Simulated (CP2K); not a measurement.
**Energy of YN along an even scaling of the cell**

System: YN (2 atoms in the cell).
Method: Kohn-Sham DFT of a periodic cell, r2SCAN, GTH-SCAN with UZH-TZVP basis, no spin polarisation (CP2K 2026.2).

The 5 runs differ only in the geometry, by an even scaling of the cell at fixed fractional positions. The structure derives from a Materials Project entry.

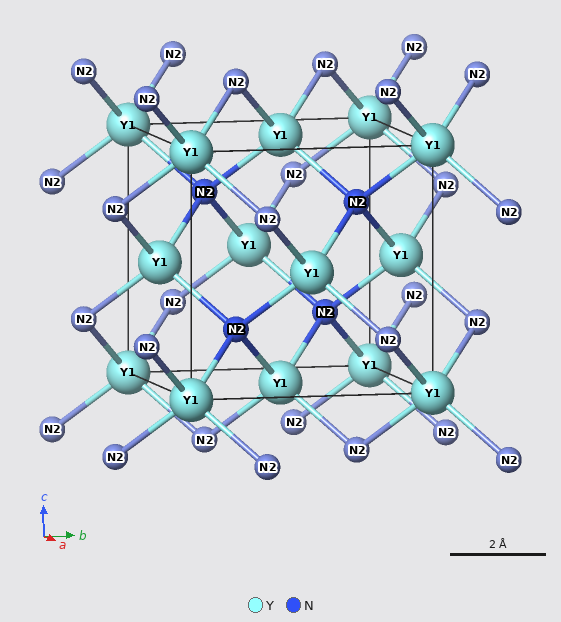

Figure 1. The structure of run 3 (ball-and-stick view of the cell 4 times as large as that of the calculation, set on its symmetry axes, seen slightly off an axis; neighbours outside the cell are drawn fainter; atoms are numbered from 1 in the order of the input). An atom can appear more than once, as a periodic image.

### Input of run 3
```
&GLOBAL
  PROJECT yn_eos
  RUN_TYPE ENERGY_FORCE
  PRINT_LEVEL LOW
&END GLOBAL
&FORCE_EVAL
  METHOD QS
  STRESS_TENSOR ANALYTICAL
  &DFT
    BASIS_SET_FILE_NAME BASIS_MOLOPT_UZH
    POTENTIAL_FILE_NAME POTENTIAL_UZH
    WFN_RESTART_FILE_NAME previous-RESTART.kp
    &MGRID
      CUTOFF 675
      REL_CUTOFF 60
      NGRIDS 4
    &END MGRID
    &QS
      METHOD GPW
      EPS_DEFAULT 1.0E-9
    &END QS
    &KPOINTS
      SCHEME MONKHORST-PACK 9 9 9
      GAMMA_CENTERED T
      SYMMETRY T
      SYMMETRY_BACKEND SPGLIB
    &END KPOINTS
    &SCF
      SCF_GUESS RESTART
      EPS_SCF 1.0E-6
      MAX_SCF 100
      ADDED_MOS 13
      CHOLESKY OFF
      EPS_EIGVAL 1.0E-7
      &DIAGONALIZATION ON
        ALGORITHM STANDARD
      &END DIAGONALIZATION
      &MIXING ON
        METHOD BROYDEN_MIXING
        ALPHA 0.4
        BETA 1.5
        NBUFFER 8
      &END MIXING
      &SMEAR ON
        METHOD FERMI_DIRAC
        ELECTRONIC_TEMPERATURE [K] 1160.452
      &END SMEAR
    &END SCF
    &XC
      &XC_FUNCTIONAL
        &MGGA_X_R2SCAN
        &END MGGA_X_R2SCAN
        &MGGA_C_R2SCAN
        &END MGGA_C_R2SCAN
      &END XC_FUNCTIONAL
    &END XC
    &PRINT
      &KPOINTS ON
      &END KPOINTS
      &MULLIKEN ON
      &END MULLIKEN
      &MO ON
        ENERGIES T
        OCCUPATION_NUMBERS T
        &EACH
          QS_SCF 0
        &END EACH
        ADD_LAST NUMERIC
      &END MO
    &END PRINT
  &END DFT
  &SUBSYS
    &CELL
      A 3.7196937852 0.0000000000 0.0000000000
      B 1.8598468925 3.2213493122 0.0000000000
      C 1.8598468925 1.0737831041 3.0371172576
      PERIODIC XYZ
    &END CELL
    &COORD
      SCALED
      Y   0.0000000000 0.0000000000 0.0000000000
      N   0.2500000000 0.2500000000 0.2500000000
    &END COORD
    &KIND Y
      BASIS_SET TZVP-MOLOPT-SCAN-GTH-q11
      POTENTIAL GTH-SCAN-q11
    &END KIND
    &KIND N
      BASIS_SET TZVP-MOLOPT-SCAN-GTH-q5
      POTENTIAL GTH-SCAN-q5
    &END KIND
    &PRINT
      &ATOMIC_COORDINATES ON
      &END ATOMIC_COORDINATES
      &CELL ON
      &END CELL
      &SYMMETRY ON
      &END SYMMETRY
    &END PRINT
  &END SUBSYS
  &PRINT
    &FORCES ON
    &END FORCES
    &STRESS_TENSOR ON
    &END STRESS_TENSOR
  &END PRINT
&END FORCE_EVAL
```

Command:
```bash
OMP_NUM_THREADS=1 cp2k.psmp -i yn_eos.inp -o yn_eos.out
```

Lattice vectors (Å) and fractional positions of run 3:
```
   3.719694    0.000000    0.000000
   1.859847    3.221349    0.000000
   1.859847    1.073783    3.037117
Y   0.000000  0.000000  0.000000
N   0.250000  0.250000  0.250000
```

Run 2 differs from it as follows:
```diff
-      A 3.7196937852 0.0000000000 0.0000000000
-      B 1.8598468925 3.2213493122 0.0000000000
-      C 1.8598468925 1.0737831041 3.0371172576
+      A 3.6942156309 0.0000000000 0.0000000000
+      B 1.8471078154 3.1992845833 0.0000000000
+      C 1.8471078154 1.0664281944 3.0163144318
```

### Results, with one run withheld

| run | volume per atom (Å³) | free energy per atom, from the lowest run given (meV) | pressure (GPa) | gap on the mesh (eV) |
| --- | --- | --- | --- | --- |
| 1 | 17.453 | 15.85 | 6.18 | 2.70 |
| 2 | 17.825 | ? | ? | ? |
| 3 | 18.196 | 0.00 | 0.83 | 2.65 |
| 4 | 18.939 | 6.70 | −3.58 | 2.54 |
| 5 | 19.310 | 17.23 | −5.48 | 2.49 |

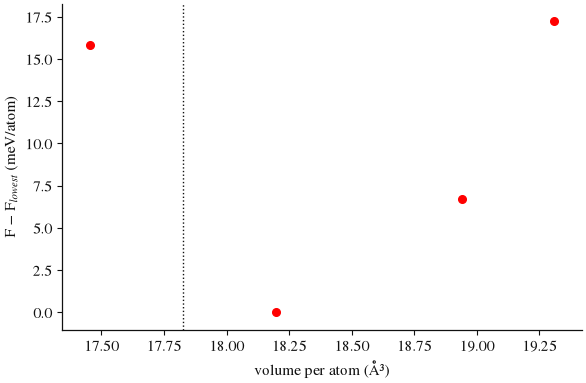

Figure 2. Free energy per atom of the runs given; the dotted line marks run 2.

Estimate the energy of run 2 from the others.

A quadratic polynomial in V^(−2/3) (the Birch–Murnaghan form), fitted to the 4 runs given, misses them by at most 0.02 meV per atom. With x = V^(−2/3) − 0.14321 Å⁻², it reads F = −0.017609 − 959.08 x + 7.188e+05 x² (meV per atom). At run 2 it gives 4.79 meV per atom, and the run itself gives 4.83. The slope of the fit gives a pressure −dF/dV of 3.37 GPa there, and the run prints 3.38 GPa. The fit has its minimum at 18.324 Å³ per atom, where V d²F/dV² gives 116 GPa: the bulk modulus at this level, since symmetry fixes the shape and the positions. The gap on the mesh goes, without turning, from 2.70 eV in run 1 to 2.49 eV in run 5; run 2 has 2.69 eV. These are gaps of this functional on this mesh, which can miss the band edges; they aren't the measured gap.

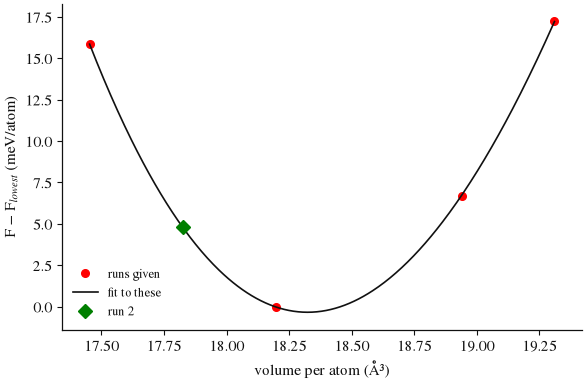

Figure 3. The fit and the withheld run.

### Some lines of the output (run 2)
```
[...]
 CELL| Volume [angstrom^3]:                                            35.649359
 CELL_REF| Volume [angstrom^3]:                                        35.649359
                        Smear method:                                FERMI_DIRAC
  Step     Update method      Time    Convergence         Total energy    Change
  Fermi energy:                                                 0.29511765649213
  Total energy:                                               -48.26995346224371
  Total energy (extrapolated to T->0):                        -48.26995344401025
 MO| E(Fermi):            0.295118 a.u.          8.030560 eV
```

Time and hardware: 5 timed runs behind this (r2SCAN single point; inputs of 2 atoms) needed 6.5 to 8.7 min of wall time each (median 7.3 min), on one thread of Intel Xeon Platinum 8259CL (Skylake/Cascade Lake). The hosts were shared, so the times are rough.
